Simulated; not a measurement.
# Hf2S (P6_3/mmc): band structure with PBEsol

Aim: the band structure of Hf2S with PBEsol.

Everything below comes from runs of the program. Logs are shortened: lines on timing, memory, paths and dates and some standing lists are left out, and cuts for length are marked.

## Step 1: Starting point

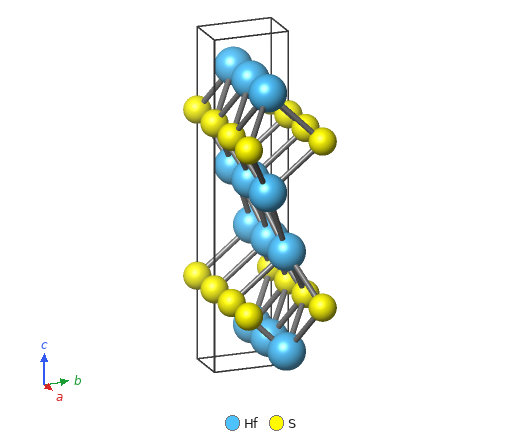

The structure, seen slightly off an axis (hafnium blue, sulfur yellow).

The cell comes from a database or a generator and needn't be the stable form of this composition.

## Step 2: Band structure, PBEsol

Input file input.yaml:

```yaml
crystal:
  lattice:
    - [3.3742737662, 0.0, 0.0]
    - [-1.6871368831, 2.9222068008, 0.0]
    - [0.0, 0.0, 11.71740703]
  atoms:
    - { symbol: Hf, position: [0.3333333333, 0.6666666667, 0.10018836] }
    - { symbol: Hf, position: [0.6666666667, 0.3333333333, 0.60018836] }
    - { symbol: Hf, position: [0.3333333333, 0.6666666667, 0.39981164] }
    - { symbol: Hf, position: [0.6666666667, 0.3333333333, 0.89981164] }
    - { symbol: S, position: [0.0, 0.0, 0.25] }
    - { symbol: S, position: [0.0, 0.0, 0.75] }
hamiltonian:
  xc: pbesol
  pseudopotentials: { kind: paw }
kpoints:
  mp_grid: { grid: [9, 9, 3] }
  band_path:
    path:
      - [[0.0, 0.0, 0.0], [0.5, 0.0, 0.0], [0.3333333333, 0.3333333333, 0.0], [0.0, 0.0, 0.0], [0.0, 0.0, 0.5], [0.5, 0.0, 0.5], [0.3333333333, 0.3333333333, 0.5], [0.0, 0.0, 0.5]]
      - [[0.5, 0.0, 0.5], [0.5, 0.0, 0.0]]
      - [[0.3333333333, 0.3333333333, 0.0], [0.3333333333, 0.3333333333, 0.5]]
    npoints: 14
scf:
  occupations: { method: fermi_dirac, width: 0.05 }
  n_extra_bands: 15
output:
  forces: true
  stress: true
  eigenvalues: true
  fatbands: true
```

Potentials or basis: built-in PAW.

Run with:

```
dft run input.yaml --threads 2 --pin off --max-ram 5632MiB --backend cpu --events-out ev --progress --plain --runs-dir out
```

Log:

```text
Warning: RAYON_NUM_THREADS=2 ignored (pool sized by the plan → 2); use --threads N
scf.n_extra_bands = 15 over 58 filled bands (N_el = 116.0): the run solves 73 bands
Engine: dft, aarch64-unknown-linux-gnu
Pseudopotentials: kind: paw
Pseudopotential: Hf, paw, valence charge 26, recommended cutoff 420 eV (normal), Hf.paw
Pseudopotential: S, paw, valence charge 6, recommended cutoff 420 eV (normal), S.paw
Functional definition: PBEsol
  exchange = pbesol_x
  correlation = pbesol_c
Crystal: 6 atoms, lattice volume = 115.537 Å³
Basis set: ecut = 420 eV, 2271 PW (Γ), exchange–correlation on 48×48×160 points (8 copies of the dense FFT grid, shifted against one another)
Bands: 73, of which v1, the nominal top of the filled ones, is band 58 counted from 1 (57 counted from 0)
Symmetry: 24 space group operations
Space group: P63/mmc (ITA 194), of the structure as read, at distance tolerance 4.9e-5 Å
k-points: 24 of 243
Non-local potential: Hf, projectors of the file, l = 0: 3, l = 1: 2, l = 2: 2, l = 3: 3
Non-local potential: S, projectors of the file, l = 0: 2, l = 1: 2, l = 2: 2
PAW form: soft (Blöchl's): semilocal exchange-correlation on the pseudo side does not see the compensation charge
PAW frozen core: Hf, regenerated for the run's functional, and the local potential with it (the file was generated under x = pbe(κ = 0.804, μ = 0.2195149727645171), c = pbe(β = 0.06672455060314922))
PAW frozen core: S, regenerated for the run's functional, and the local potential with it (the file was generated under x = pbe(κ = 0.804, μ = 0.2195149727645171), c = pbe(β = 0.06672455060314922))
PAW one-centre angular grid: Hf, 590 points (default); XC on 64 Gauss nodes
PAW one-centre angular grid: S, 110 points (default); XC on 64 Gauss nodes
Initial density: superposition of atomic densities (neutral atoms: chi_scale 0, normalization atom), corrected by the library's trained network
Initial wavefunctions: pseudopotential atomic-orbital guess
Functional: x = pbesol(κ = 0.804, μ = 0.12345679012345678), c = pbesol(β = 0.046)
SCF iter   1: F=—  HF=-64168.524390 eV  |F-HF|=—  |Δ(HF+E_count)|=         —  Δρ=4.99e-3  dr2=5.23e-2  ethr=1.77e-3  ⟨swp⟩=5.6  Hψ=5828  notcnv=0  defer=20
preconditioner: auto → Kerker (q_TF=auto, 2.730 Å⁻¹)  [metal: Δε(μ)=0.026 eV  Ē_g=17.539 eV  σ=0.050 eV  W_gap=0.13  n_scr=52 (ndim 8)  ℏωp=35.9 eV  f_vac=0.000  D(μ)=2.93/eV (n_scr^D=6)]
SCF iter   2: F=—  HF=-64168.520895 eV  |F-HF|=—  |Δ(HF+E_count)|=   3.50e-3  Δρ=3.16e-3  dr2=2.43e-2  ethr=4.51e-5  ⟨swp⟩=1.3  Hψ=2029  notcnv=0  defer=50
SCF iter   3: F=—  HF=-64168.516580 eV  |F-HF|=—  |Δ(HF+E_count)|=   4.32e-3  Δρ=6.99e-4  dr2=1.37e-3  ethr=2.10e-5  ⟨swp⟩=2.0  Hψ=2588  notcnv=0  defer=50
SCF iter   4: F=—  HF=-64168.516287 eV  |F-HF|=—  |Δ(HF+E_count)|=   2.93e-4  Δρ=4.25e-4  dr2=4.19e-4  ethr=1.18e-6  ⟨swp⟩=2.0  Hψ=2591  notcnv=0  defer=50
SCF iter   5: F=—  HF=-64168.516112 eV  |F-HF|=—  |Δ(HF+E_count)|=   1.75e-4  Δρ=1.93e-4  dr2=4.17e-5  ethr=3.61e-7  ⟨swp⟩=2.0  Hψ=2657  notcnv=0  defer=50
SCF iter   6: F=—  HF=-64168.516153 eV  |F-HF|=—  |Δ(HF+E_count)|=   4.12e-5  Δρ=6.00e-5  dr2=7.07e-6  ethr=3.60e-8  ⟨swp⟩=2.0  Hψ=1725  notcnv=0  defer=50
SCF iter   7: F=—  HF=-64168.516152 eV  |F-HF|=—  |Δ(HF+E_count)|=   7.56e-7  Δρ=1.27e-5  dr2=2.67e-7  ethr=6.10e-9  ⟨swp⟩=2.0  Hψ=2661  notcnv=0  defer=50
SCF iter   8: F=-64168.516152 eV  HF=-64168.516152 eV  |F-HF|=6.88e-9  |Δ(HF+E_count)|=   1.16e-8  Δρ=2.77e-6  dr2=1.28e-8  ethr=8.62e-11  ⟨swp⟩=8.8  Hψ=7411  notcnv=0
SCF 1 converged in 8 iterations: F = -64168.516152 eV  dr2 = 1.28e-8
NSCF: frozen V_eff on 129 k-points
SCF converged after 8 iterations
Free energy (F): -64168.516152 eV
Harris-Foulkes:  -64168.516152 eV  (|F-HF|=6.88e-9)
Internal energy: -64168.492084 eV  (E = F + TS)
E sigma→0 (E₀):  -64168.504118 eV
Entropy (-TS):   -0.024069 eV (-4.011 meV/atom)
Fermi energy:    18.374728 eV
--- Per-component energies (eV) ---
  E_band       = 64.736985
  E_kinetic    = 1911.832631
  E_local      = -22284.501118  (includes V_loc(G=0)·N_el)
  E_nonlocal   = -4898.867094
  E_hartree    = 10452.956823
  E_xc         = -1385.186723
  E_vxc        = -1241.598468  (∫ρ·V_xc dr)
  E_paw        = -28395.634474  (= ΣΔE_a)
  E_vpaw       = 5671.965732  (= ΣTr[D̂ρ^β])
  E_aug_tail   = -0.000002  (compensation charges beyond the density's cutoff)
  E_ewald      = -19574.220391
  E_core_change = 5.128265  (= ΣΔE_core)
  E_smearing   = -0.024069  (= −TS)
  E_closure    = -0.000000  (closes the sum)
  Σ components = -64168.516152   (vs F -64168.516152, Δ=0.00e0)
--- Forces (eV/Å), atoms counted from 1 ---
  atom   1  Hf     0.00000000     0.00000000     0.15215226
  atom   2  Hf    -0.00000000    -0.00000000     0.15215226
  atom   3  Hf     0.00000000     0.00000000    -0.15215226
  atom   4  Hf     0.00000000    -0.00000000    -0.15215226
  atom   5  S      0.00000000     0.00000000     0.00000000
  atom   6  S      0.00000000     0.00000000     0.00000000
  max |Σ_I F_I| component: 3.70e-17 eV/Å
--- Stress (GPa, compression-positive) ---
       -3.122097       0.000000       0.000000
        0.000000      -3.122097      -0.000000
        0.000000      -0.000000      -2.197707
  P = ⅓ Tr σ = -2.8140 GPa (-28.140 kbar)
--- Band table (eV; the first three rows and the last of 24) ---
  k-point 0: bands = ["-43.8613", "-43.8583", "-43.8134", "-43.8104", "-12.9093", "-12.7921", "-12.4489", "-12.3793", "-12.3793", "-12.3700", "-12.3700", "-12.3205", "-12.2765", "-12.2765", "-12.2670", "-12.2670", "2.9336", "3.0563", "6.1628", "6.1643", "6.1643", "6.1744", "6.1761", "6.1761", "6.1764", "6.1764", "6.1818", "6.1818", "6.1873", "6.1890", "6.2002", "6.2057", "6.2085", "6.2097", "6.2097", "6.2104", "6.2104", "6.2126", "6.2161", "6.2161", "6.2232", "6.2232", "6.2474", "6.2474", "6.2513", "6.2514", "10.4326", "11.3796", "13.7475", "14.8873", "14.8873", "15.0826", "15.0826", "15.2720", "16.7792", "18.1896", "18.2896", "18.7443", "18.7443", "18.8394", "18.8394", "19.1048", "19.1048", "20.1927", "20.1927", "20.9030", "21.1162", "21.1162", "21.4368", "21.5149", "21.5149", "22.1916", "22.1916"]
  k-point 1: bands = ["-43.8606", "-43.8591", "-43.8126", "-43.8111", "-12.8852", "-12.8282", "-12.4100", "-12.3771", "-12.3771", "-12.3725", "-12.3725", "-12.3473", "-12.2740", "-12.2740", "-12.2692", "-12.2692", "2.9636", "3.0249", "6.1647", "6.1665", "6.1665", "6.1700", "6.1719", "6.1719", "6.1783", "6.1783", "6.1806", "6.1806", "6.1888", "6.1909", "6.1987", "6.2026", "6.2115", "6.2116", "6.2116", "6.2123", "6.2123", "6.2133", "6.2161", "6.2161", "6.2206", "6.2206", "6.2474", "6.2474", "6.2513", "6.2513", "10.6201", "11.0751", "14.1750", "14.9150", "14.9333", "14.9333", "15.0307", "15.0307", "16.9542", "17.4561", "18.6671", "18.6671", "18.7409", "18.7409", "19.2121", "19.5242", "19.5242", "20.2106", "20.2286", "20.2286", "20.7097", "20.7097", "21.1721", "21.1721", "22.1350", "22.7665", "22.7665"]
  k-point 2: bands = ["-43.8579", "-43.8550", "-43.8126", "-43.8096", "-12.8920", "-12.7792", "-12.5041", "-12.4410", "-12.3933", "-12.3838", "-12.3699", "-12.3173", "-12.3077", "-12.2927", "-12.2823", "-12.2726", "3.0565", "3.1557", "6.1648", "6.1651", "6.1666", "6.1752", "6.1764", "6.1768", "6.1773", "6.1798", "6.1807", "6.1845", "6.1905", "6.1932", "6.2040", "6.2040", "6.2077", "6.2078", "6.2086", "6.2107", "6.2120", "6.2145", "6.2153", "6.2194", "6.2202", "6.2226", "6.2434", "6.2436", "6.2467", "6.2469", "10.6981", "11.5465", "13.6288", "14.3219", "14.7335", "14.7859", "14.9864", "15.5321", "16.4438", "17.5364", "18.4521", "18.5531", "18.7418", "18.9218", "19.0753", "19.1326", "19.5618", "20.1923", "20.5826", "20.6947", "20.9583", "21.1572", "21.1787", "21.3367", "22.2671", "22.4425", "22.8287"]
  k-point 23: bands = ["-43.8175", "-43.8175", "-43.8147", "-43.8147", "-12.7403", "-12.7403", "-12.6983", "-12.6983", "-12.6821", "-12.6712", "-12.4866", "-12.4752", "-12.4115", "-12.4115", "-12.3631", "-12.3631", "4.2156", "4.2216", "6.1755", "6.1755", "6.1773", "6.1856", "6.1869", "6.1869", "6.1877", "6.1927", "6.1929", "6.1929", "6.1960", "6.1960", "6.2001", "6.2024", "6.2027", "6.2027", "6.2070", "6.2070", "6.2140", "6.2140", "6.2189", "6.2189", "6.2360", "6.2360", "6.2364", "6.2364", "6.2522", "6.2730", "11.8457", "11.8457", "12.0376", "12.0376", "12.7234", "12.7794", "16.5526", "16.6638", "17.0771", "17.0771", "17.5114", "17.5114", "18.4668", "18.4668", "20.3482", "20.6580", "21.1581", "21.1581", "21.5665", "21.5665", "21.9843", "22.4374", "22.4374", "22.6082", "23.6830", "23.6830", "24.4721"]
```

It took 35 s on 2 threads of Arm Neoverse V1, shared host; peak memory 0.73 GiB.

What came out:

- Free energy: -64168.5162 eV
- Pressure: -2.8 GPa
- Largest force: 0.152 eV/Å
- Band gap on the k mesh: none (metal or under the smearing width)

Forces on the atoms (eV/Å):
```
Hf   0.000  0.000  0.152
Hf   0.000  0.000  0.152
Hf   0.000  0.000 -0.152
Hf   0.000  0.000 -0.152
S    0.000  0.000  0.000
S    0.000  0.000  0.000
```

Stress tensor (GPa, compression positive):
```
-3.12  0.00  0.00
 0.00 -3.12  0.00
 0.00  0.00 -2.20
```

Levels at the corners of the path, in eV from the Fermi level:
| point | band 54 | band 55 | band 56 | band 57 | band 58 | band 59 | band 60 | band 61 | band 62 | band 63 |
| --- | --- | --- | --- | --- | --- | --- | --- | --- | --- | --- |
| Γ | -3.10 | -1.60 | -0.19 | -0.09 | 0.37 | 0.37 | 0.46 | 0.46 | 0.73 | 0.73 |
| M | -2.48 | -1.86 | -1.39 | -1.28 | -0.82 | -0.53 | 0.75 | 0.99 | 2.43 | 3.19 |
| K | -1.65 | -1.21 | -1.21 | -0.97 | -0.97 | 0.06 | 0.06 | 1.83 | 2.47 | 3.08 |
| Γ | -3.10 | -1.60 | -0.19 | -0.09 | 0.37 | 0.37 | 0.46 | 0.46 | 0.73 | 0.73 |
| A | -3.39 | -1.21 | -1.21 | 0.31 | 0.31 | 0.31 | 0.31 | 1.35 | 1.35 | 1.52 |
| L | -2.42 | -1.82 | -1.82 | -1.07 | -1.07 | 0.29 | 0.29 | 1.32 | 1.32 | 3.75 |
| H | -1.77 | -1.32 | -1.32 | -0.84 | -0.84 | 0.11 | 0.11 | 2.12 | 2.12 | 2.69 |
| A | -3.39 | -1.21 | -1.21 | 0.31 | 0.31 | 0.31 | 0.31 | 1.35 | 1.35 | 1.52 |
| L | -2.42 | -1.82 | -1.82 | -1.07 | -1.07 | 0.29 | 0.29 | 1.32 | 1.32 | 3.75 |
| M | -2.48 | -1.86 | -1.39 | -1.28 | -0.82 | -0.53 | 0.75 | 0.99 | 2.43 | 3.19 |
| K | -1.65 | -1.21 | -1.21 | -0.97 | -0.97 | 0.06 | 0.06 | 1.83 | 2.47 | 3.08 |
| H | -1.77 | -1.32 | -1.32 | -0.84 | -0.84 | 0.11 | 0.11 | 2.12 | 2.12 | 2.69 |

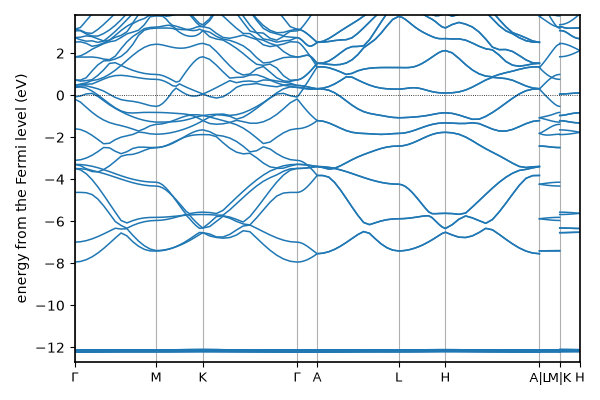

Bands along the path. Deeper bands lie below the picture.

Caveat: spin-orbit coupling is left out, which moves the levels of the heavy elements; the PAW data sets come from PBE, with cores solved anew for the run's functional, which leaves a small shift of forces and pressure.
